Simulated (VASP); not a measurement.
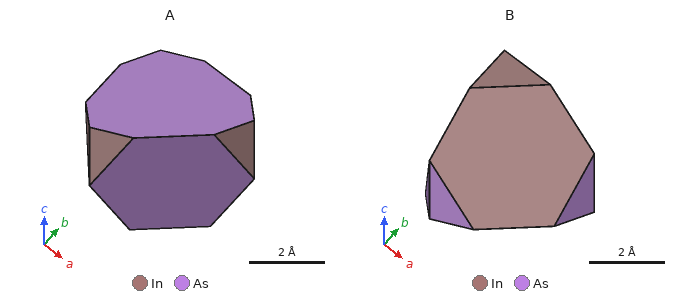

Computed Voronoi cells of the 2 sites of this structure, drawn to one scale and in one orientation; each face has the colour of the neighbour behind it.

InAs, space group P6_3mc (No. 186), a = 4.459 Å, b = 4.459 Å, c = 7.333 Å, α = 90.00°, β = 90.00°, γ = 120.00°

```tsv
site	Wyckoff	x	y	z
In	2b	0.3333	0.6667	0.0007
As	2b	0.3333	0.6667	0.3748
```

Source: coordinates from a relaxation with VASP Kohn-Sham DFT of a periodic cell, BLYP, VASP PAW PBE potentials, recommended in VASP.

### Which cell belongs to which site?

A is In (11 faces above 1 % of the solid angle, 31.6 Å³, mostly facing As); B is As (11 faces above 1 % of the solid angle, 31.6 Å³, mostly facing In).

The BLYP cell relaxation behind this (4 atoms in its input) took 11 min of wall time on one MPI rank of Intel Xeon Platinum 8175M (Skylake/Cascade Lake). The host was shared with other jobs, which can slow a run.
